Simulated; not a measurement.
Run report: Al8BP8, geometry relaxation (part 3 of 3)

The same run, continued: Al8BP8 (defect cell, 17 atoms in the cell); DFT PBE, scalar-relativistic, plane waves, PAW, spin-polarised; cutoff 420 eV, 2×2×2 k-mesh, Gaussian smearing of 0.01 eV, collinear spins. The structure derives from a Materials Project entry. It belongs to a series of runs on one base structure; here: B interstitial, charge +0, atoms relaxed at the host's cell.

Geometry of the input (Å; fractional positions):
```
0.0000  0.0000  -6.3808
3.8876  -6.7336  0.0000
-7.7752  -0.0000  0.0000
Al 1.0000  0.1667  0.3333
Al 1.0000  0.6667  0.3333
Al 1.0000  0.1667  0.8333
Al 1.0000  0.6667  0.8333
Al 0.5000  0.3333  0.1667
Al 0.5000  0.8333  0.1667
Al 0.5000  0.3333  0.6667
Al 0.5000  0.8333  0.6667
P  0.6250  0.1667  0.3333
P  0.6250  0.6667  0.3333
P  0.6250  0.1667  0.8333
P  0.6250  0.6667  0.8333
P  0.1250  0.3333  0.1667
P  0.1250  0.8333  0.1667
P  0.1250  0.3333  0.6667
P  0.1250  0.8333  0.6667
B  0.8214  0.0000  0.0000
```

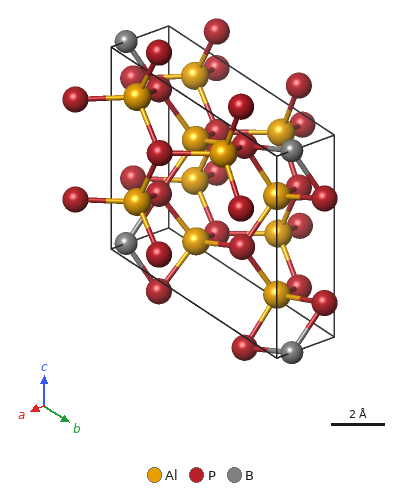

Figure 1. The geometry at step 4 of the log (ball-and-stick view of the cell of the calculation, seen slightly off an axis; bonded neighbours outside the cell are drawn too).

Output, continued:
```
  k-point 0 ↑: bands = ["-6.7572", "-5.1406", "-5.1005", "-5.1005", "-4.6488", "-4.2237", "-4.2237", "-4.1183", "-1.3140", "-0.5645", "-0.3375", "-0.3375", "0.2229", "0.6704", "0.6704", "1.4172", "1.4172", "1.6670", "2.4618", "2.4618", "2.5098", "2.9321", "3.0747", "3.0747", "3.9109", "3.9109", "4.2289", "4.2289", "4.2531", "4.7447", "4.8577", "5.0330", "5.0330", "6.6050", "6.9819", "6.9819", "7.3717", "8.1048", "8.1048", "8.1145", "8.3499", "8.6193", "8.6193", "9.0785", "9.0785", "9.6241", "9.6241", "9.7163", "9.7763", "10.4550", "10.4550"]
  k-point 1 ↑: bands = ["-6.4383", "-5.8400", "-5.1545", "-4.9950", "-4.5965", "-4.3585", "-4.1838", "-4.0382", "-0.6850", "-0.2793", "-0.0157", "0.0612", "0.1769", "0.8814", "1.0258", "1.2927", "1.6905", "1.7795", "1.8457", "1.8653", "2.5063", "2.6570", "2.8341", "2.9455", "3.2660", "3.3014", "3.3117", "3.4793", "4.1543", "4.3455", "4.4669", "4.6867", "5.5856", "6.6756", "7.2652", "7.7088", "8.3293", "8.5007", "8.9201", "8.9722", "9.3852", "9.4811", "9.5812", "9.9386", "10.0080", "10.0503", "10.2079", "10.2198", "10.4579", "10.4590", "10.7106"]
  k-point 2 ↑: bands = ["-6.4402", "-5.6503", "-4.9021", "-4.9021", "-4.6403", "-4.4267", "-4.4267", "-4.1778", "-1.5839", "-0.4899", "-0.4899", "-0.4216", "-0.1612", "-0.1612", "1.4766", "1.8219", "2.4246", "2.4246", "2.8333", "3.3594", "3.3594", "3.3770", "3.4453", "3.4584", "3.4584", "3.5874", "3.6133", "3.6133", "4.3645", "4.3645", "4.7213", "4.7213", "4.7841", "6.2669", "7.1748", "7.1748", "7.5247", "7.5247", "7.5328", "7.9860", "7.9860", "8.1933", "8.3064", "8.4677", "8.4677", "8.5369", "8.7994", "8.7994", "9.9163", "9.9163", "10.4387"]
  k-point 3 ↓: bands = ["-6.1733", "-5.3820", "-5.1938", "-5.0609", "-4.9098", "-4.6495", "-4.4525", "-4.2641", "-0.6676", "-0.0473", "0.0677", "0.2468", "0.2561", "0.9951", "1.1131", "1.3022", "1.3836", "1.8194", "2.3638", "2.3758", "2.8267", "3.0204", "3.0499", "3.1997", "3.2618", "3.6137", "3.6164", "3.6465", "3.7119", "3.9150", "3.9818", "4.1791", "5.9473", "6.9914", "7.2757", "8.1093", "8.1152", "8.2089", "8.3078", "8.3544", "8.7889", "9.0955", "9.1600", "9.6022", "9.7930", "9.8766", "9.9818", "10.0373", "10.0575", "10.3118", "10.8406"]
--- Relaxed structure (7 steps of the walk, 7 accepted, 0 SCFs on fresh bases) ---
  F+E_penalty+E_count = -10506.85137532 eV   max|allowed force component| = 1.298e-2 eV/Å
  atoms:
    - { symbol: Al, position: [1.007933980577871, 0.16278228640361708, 0.32556457280723416] }
    - { symbol: Al, position: [1.0128970342924277, 0.6666666666666667, 0.33333333333333326] }
    - { symbol: Al, position: [1.007933980577871, 0.16278228640361714, 0.8372177135963828] }
    - { symbol: Al, position: [1.007933980577871, 0.6744354271927657, 0.8372177135963828] }
    - { symbol: Al, position: [0.5032326938055797, 0.33793195021800104, 0.1689659751090005] }
    - { symbol: Al, position: [0.5032326938055797, 0.8310340248909995, 0.16896597510900058] }
    - { symbol: Al, position: [0.49550621524618893, 0.3333333333333333, 0.6666666666666667] }
    - { symbol: Al, position: [0.5032326938055797, 0.8310340248909995, 0.6620680497819988] }
    - { symbol: P, position: [0.636291509775932, 0.1612075200503837, 0.3224150401007673] }
    - { symbol: P, position: [0.63959006430274, 0.6666666666666667, 0.33333333333333326] }
    - { symbol: P, position: [0.636291509775932, 0.16120752005038375, 0.8387924799496161] }
    - { symbol: P, position: [0.636291509775932, 0.6775849598992327, 0.8387924799496161] }
    - { symbol: P, position: [0.13380473481683772, 0.33457943733601064, 0.1672897186680053] }
    - { symbol: P, position: [0.13380473481683772, 0.8327102813319945, 0.16728971866800524] }
    - { symbol: P, position: [0.12169624809766859, 0.3333333333333333, 0.6666666666666667] }
    - { symbol: P, position: [0.13380473481683772, 0.8327102813319945, 0.6654205626639892] }
    - { symbol: B, position: [0.707950252532312, -1.704861678559821e-20, -1.018247510290515e-17] }
--- Löwdin populations: 17 sites ---
  site symbol       q [e]    m [muB]
     0     Al      2.5670     0.0027
     1     Al      2.5774     0.0006
     2     Al      2.5670     0.0027
     3     Al      2.5670     0.0027
     4     Al      2.5229     0.0017
     5     Al      2.5229     0.0017
     6     Al      2.7506     0.0462
     7     Al      2.5229     0.0017
     8      P      5.1530     0.0138
     9      P      5.3557     0.0064
    10      P      5.1530     0.0138
    11      P      5.1530     0.0138
    12      P      5.3422     0.0019
    13      P      5.3422     0.0019
    14      P      5.3673     0.0039
    15      P      5.3422     0.0019
    16      B      3.5430     0.1087
  spilling = 0.009715 (of n_electrons = 67.000000)
```

Trajectory as extended XYZ (Å, eV, eV/Å), 7 frames, from step=1 to step=7:
```
17
Lattice="0.0000 0.0000 -6.3808 3.8876 -6.7336 0.0000 -7.7752 -0.0000 0.0000" Properties=species:S:1:pos:R:3:forces:R:3 step=1 energy=-10506.46121
Al   -1.9438   -1.1223   -6.3805    0.2868   0.1656  -0.0749
Al    0.0000   -4.4890   -6.3805    0.0000   0.0000  -0.2257
Al   -5.8314   -1.1223   -6.3805   -0.2868   0.1656  -0.0749
Al   -3.8876   -4.4890   -6.3805    0.0000  -0.3311  -0.0749
Al    0.0000   -2.2445   -3.1901    0.0000  -0.0820   0.0884
Al    1.9438   -5.6113   -3.1901   -0.0710   0.0410   0.0884
Al   -3.8876   -2.2445   -3.1901    0.0000   0.0000   0.2633
Al   -1.9438   -5.6113   -3.1901    0.0710   0.0410   0.0884
P    -1.9438   -1.1223   -3.9883    0.4192   0.2420  -0.1864
P     0.0000   -4.4890   -3.9883    0.0000   0.0000  -0.1253
P    -5.8314   -1.1223   -3.9883   -0.4192   0.2420  -0.1864
P    -3.8876   -4.4890   -3.9883    0.0000  -0.4840  -0.1864
P     0.0000   -2.2445   -0.7979    0.0000  -0.2464  -0.0053
P     1.9438   -5.6113   -0.7979   -0.2134   0.1232  -0.0053
P    -3.8876   -2.2445   -0.7979    0.0000   0.0000   0.1318
P    -1.9438   -5.6113   -0.7979    0.2134   0.1232  -0.0053
B     0.0000    0.0000   -5.2414    0.0000   0.0000   0.4905
17
Lattice="0.0000 0.0000 -6.3808 3.8876 -6.7336 0.0000 -7.7752 -0.0000 0.0000" Properties=species:S:1:pos:R:3:forces:R:3 step=2 energy=-10506.63273
Al   -1.9082   -1.1017   -6.3881    0.1289   0.0744  -0.0824
Al    0.0000   -4.4890   -6.4232    0.0000   0.0000  -0.0790
Al   -5.8670   -1.1017   -6.3881   -0.1289   0.0744  -0.0824
Al   -3.8876   -4.5302   -6.3881    0.0000  -0.1489  -0.0824
Al    0.0000   -2.2631   -3.2000    0.0000  -0.0385   0.1053
Al    1.9277   -5.6020   -3.2000   -0.0334   0.0193   0.1053
Al   -3.8876   -2.2445   -3.1577    0.0000   0.0000   0.2731
Al   -1.9277   -5.6020   -3.2000    0.0334   0.0193   0.1053
P    -1.9245   -1.1111   -3.9948    0.3035   0.1752  -0.1780
P     0.0000   -4.4890   -4.0369    0.0000   0.0000  -0.0322
P    -5.8507   -1.1111   -3.9948   -0.3035   0.1752  -0.1780
P    -3.8876   -4.5113   -3.9948    0.0000  -0.3505  -0.1780
P     0.0000   -2.2623   -0.8183    0.0000  -0.0741  -0.0632
P     1.9284   -5.6024   -0.8183   -0.0641   0.0370  -0.0632
P    -3.8876   -2.2445   -0.7494    0.0000   0.0000  -0.0446
P    -1.9284   -5.6024   -0.8183    0.0641   0.0370  -0.0632
B     0.0000    0.0000   -5.0981    0.0000   0.0000   0.5377
17
Lattice="0.0000 0.0000 -6.3808 3.8876 -6.7336 0.0000 -7.7752 -0.0000 0.0000" Properties=species:S:1:pos:R:3:forces:R:3 step=3 energy=-10506.77725
Al   -1.8825   -1.0869   -6.4124    0.0345   0.0199   0.0109
Al    0.0000   -4.4890   -6.4407    0.0000   0.0000   0.0346
Al   -5.8928   -1.0869   -6.4124   -0.0345   0.0199   0.0109
Al   -3.8876   -4.5599   -6.4124    0.0000  -0.0398   0.0109
Al    0.0000   -2.2737   -3.1945    0.0000  -0.0614  -0.0157
Al    1.9185   -5.5967   -3.1945   -0.0532   0.0307  -0.0157
Al   -3.8876   -2.2445   -3.1361    0.0000   0.0000   0.0673
Al   -1.9185   -5.5967   -3.1945    0.0532   0.0307  -0.0157
P    -1.8880   -1.0900   -4.0209    0.0818   0.0472  -0.0969
P     0.0000   -4.4890   -4.0525    0.0000   0.0000  -0.0529
P    -5.8872   -1.0900   -4.0209   -0.0818   0.0472  -0.0969
P    -3.8876   -4.5535   -4.0209    0.0000  -0.0944  -0.0969
P     0.0000   -2.2737   -0.8369    0.0000   0.0356  -0.0058
P     1.9185   -5.5967   -0.8369    0.0308  -0.0178  -0.0058
P    -3.8876   -2.2445   -0.7439    0.0000   0.0000   0.0090
P    -1.9185   -5.5967   -0.8369   -0.0308  -0.0178  -0.0058
B     0.0000    0.0000   -4.9018    0.0000   0.0000   0.2646
17
Lattice="0.0000 0.0000 -6.3808 3.8876 -6.7336 0.0000 -7.7752 -0.0000 0.0000" Properties=species:S:1:pos:R:3:forces:R:3 step=4 energy=-10506.81491
Al   -1.8664   -1.0776   -6.4136   -0.1170  -0.0675  -0.0047
Al    0.0000   -4.4890   -6.4719    0.0000   0.0000  -0.0513
Al   -5.9088   -1.0776   -6.4136    0.1170  -0.0675  -0.0047
Al   -3.8876   -4.5784   -6.4136    0.0000   0.1351  -0.0047
Al    0.0000   -2.2950   -3.2129    0.0000   0.1288   0.0095
Al    1.9001   -5.5861   -3.2129    0.1116  -0.0644   0.0095
Al   -3.8876   -2.2445   -3.1112    0.0000   0.0000  -0.0713
Al   -1.9001   -5.5861   -3.2129   -0.1116  -0.0644   0.0095
P    -1.8751   -1.0826   -4.0347   -0.0170  -0.0098  -0.0356
P     0.0000   -4.4890   -4.1002    0.0000   0.0000   0.0974
P    -5.9001   -1.0826   -4.0347    0.0170  -0.0098  -0.0356
P    -3.8876   -4.5684   -4.0347    0.0000   0.0196  -0.0356
P     0.0000   -2.2656   -0.8566    0.0000   0.0126  -0.0214
P     1.9256   -5.6008   -0.8566    0.0109  -0.0063  -0.0214
P    -3.8876   -2.2445   -0.7203    0.0000   0.0000  -0.0462
P    -1.9256   -5.6008   -0.8566   -0.0109  -0.0063  -0.0214
B     0.0000    0.0000   -4.7116    0.0000   0.0000   0.2280
17
Lattice="0.0000 0.0000 -6.3808 3.8876 -6.7336 0.0000 -7.7752 -0.0000 0.0000" Properties=species:S:1:pos:R:3:forces:R:3 step=5 energy=-10506.84016
Al   -1.8774   -1.0839   -6.4197   -0.1280  -0.0739  -0.0604
Al    0.0000   -4.4890   -6.4876    0.0000   0.0000   0.0520
Al   -5.8979   -1.0839   -6.4197    0.1280  -0.0739  -0.0604
Al   -3.8876   -4.5658   -6.4197    0.0000   0.1478  -0.0604
Al    0.0000   -2.2858   -3.2236    0.0000   0.0521   0.0488
Al    1.9080   -5.5906   -3.2236    0.0451  -0.0261   0.0488
Al   -3.8876   -2.2445   -3.1345    0.0000   0.0000   0.0517
Al   -1.9080   -5.5906   -3.2236   -0.0451  -0.0261   0.0488
P    -1.8761   -1.0831   -4.0513   -0.0407  -0.0235  -0.0121
P     0.0000   -4.4890   -4.1060    0.0000   0.0000   0.0343
P    -5.8992   -1.0831   -4.0513    0.0407  -0.0235  -0.0121
P    -3.8876   -4.5673   -4.0513    0.0000   0.0470  -0.0121
P     0.0000   -2.2587   -0.8661    0.0000   0.0652   0.0149
P     1.9315   -5.6042   -0.8661    0.0564  -0.0326   0.0149
P    -3.8876   -2.2445   -0.7392    0.0000   0.0000  -0.0609
P    -1.9315   -5.6042   -0.8661   -0.0564  -0.0326   0.0149
B     0.0000    0.0000   -4.5196    0.0000   0.0000  -0.0507
17
Lattice="0.0000 0.0000 -6.3808 3.8876 -6.7336 0.0000 -7.7752 -0.0000 0.0000" Properties=species:S:1:pos:R:3:forces:R:3 step=6 energy=-10506.85049
Al   -1.8973   -1.0954   -6.4294    0.0125   0.0072  -0.0217
Al    0.0000   -4.4890   -6.4691    0.0000   0.0000   0.0414
Al   -5.8780   -1.0954   -6.4294   -0.0125   0.0072  -0.0217
Al   -3.8876   -4.5428   -6.4294    0.0000  -0.0144  -0.0217
Al    0.0000   -2.2731   -3.2146    0.0000  -0.0278   0.0209
Al    1.9190   -5.5970   -3.2146   -0.0241   0.0139   0.0209
Al   -3.8876   -2.2445   -3.1484    0.0000   0.0000  -0.0315
Al   -1.9190   -5.5970   -3.2146    0.0241   0.0139   0.0209
P    -1.8793   -1.0850   -4.0611   -0.0183  -0.0106   0.0229
P     0.0000   -4.4890   -4.0830    0.0000   0.0000  -0.0134
P    -5.8959   -1.0850   -4.0611    0.0183  -0.0106   0.0229
P    -3.8876   -4.5635   -4.0611    0.0000   0.0212   0.0229
P     0.0000   -2.2553   -0.8551    0.0000   0.0390  -0.0101
P     1.9344   -5.6059   -0.8551    0.0338  -0.0195  -0.0101
P    -3.8876   -2.2445   -0.7632    0.0000   0.0000  -0.0389
P    -1.9344   -5.6059   -0.8551   -0.0338  -0.0195  -0.0101
B     0.0000    0.0000   -4.5242    0.0000   0.0000   0.0062
17
Lattice="0.0000 0.0000 -6.3808 3.8876 -6.7336 0.0000 -7.7752 -0.0000 0.0000" Properties=species:S:1:pos:R:3:forces:R:3 step=7 energy=-10506.85138
Al   -1.8985   -1.0961   -6.4315   -0.0081  -0.0047  -0.0012
Al    0.0000   -4.4890   -6.4631    0.0000   0.0000  -0.0130
Al   -5.8767   -1.0961   -6.4315    0.0081  -0.0047  -0.0012
Al   -3.8876   -4.5414   -6.4315    0.0000   0.0093  -0.0012
Al    0.0000   -2.2755   -3.2110    0.0000   0.0060  -0.0014
Al    1.9170   -5.5958   -3.2110    0.0052  -0.0030  -0.0014
Al   -3.8876   -2.2445   -3.1617    0.0000   0.0000   0.0080
Al   -1.9170   -5.5958   -3.2110   -0.0052  -0.0030  -0.0014
P    -1.8801   -1.0855   -4.0601    0.0022   0.0013  -0.0032
P     0.0000   -4.4890   -4.0811    0.0000   0.0000   0.0000
P    -5.8951   -1.0855   -4.0601   -0.0022   0.0013  -0.0032
P    -3.8876   -4.5626   -4.0601    0.0000  -0.0026  -0.0032
P     0.0000   -2.2529   -0.8538    0.0000  -0.0045   0.0079
P     1.9365   -5.6071   -0.8538   -0.0039   0.0023   0.0079
P    -3.8876   -2.2445   -0.7765    0.0000   0.0000   0.0037
P    -1.9365   -5.6071   -0.8538    0.0039   0.0023   0.0079
B     0.0000    0.0000   -4.5173    0.0000   0.0000  -0.0050
```

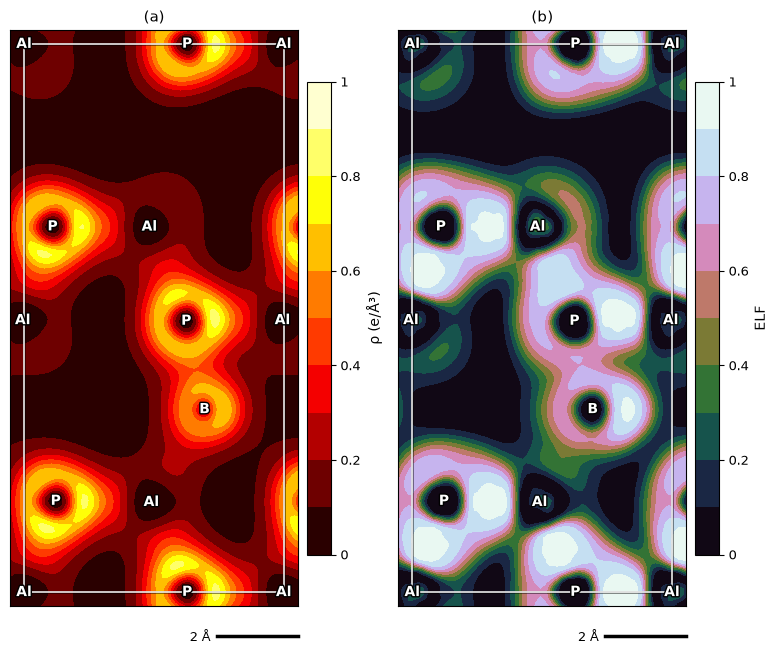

Figure 2. (a) valence electron density; (b) ELF on the (011) plane of the calculation cell. Al–P (2.37 Å): ρ at the midpoint is about 0.52 e/Å³; the ELF peaks at about 0.95 between the atoms, as expected for localised, shared-pair bonding. Away from the nuclei the density in this plane falls to 0.01 e/Å³ at its lowest. The plotted fields are those of the smooth pseudo-waves, so they aren't physical inside the PAW spheres.

Summary:

| quantity | value |
| --- | --- |
| outcome | converged |
| electrons treated | 67 |
| free energy | −10506.8514 eV |
| Fermi energy | 6.767 eV |
| gap on the k-point mesh | none (metallic) |
| net moment of the cell | 0.25 μB |
| integrated absolute moment | 0.27 μB |
| final volume | 334.07 Å³ |
| largest force (length of the vector) at the end | 0.013 eV/Å |
| wall time | 28 s (CPU time 94 s) |
| peak memory | 0.8 GiB |

Notes:

The k-point mesh may be coarse for a cell of this size, so the results may not be converged.

Hardware used: 4 threads of Intel Xeon at 2.7 GHz. The machine was shared with other jobs. The program was a development build.
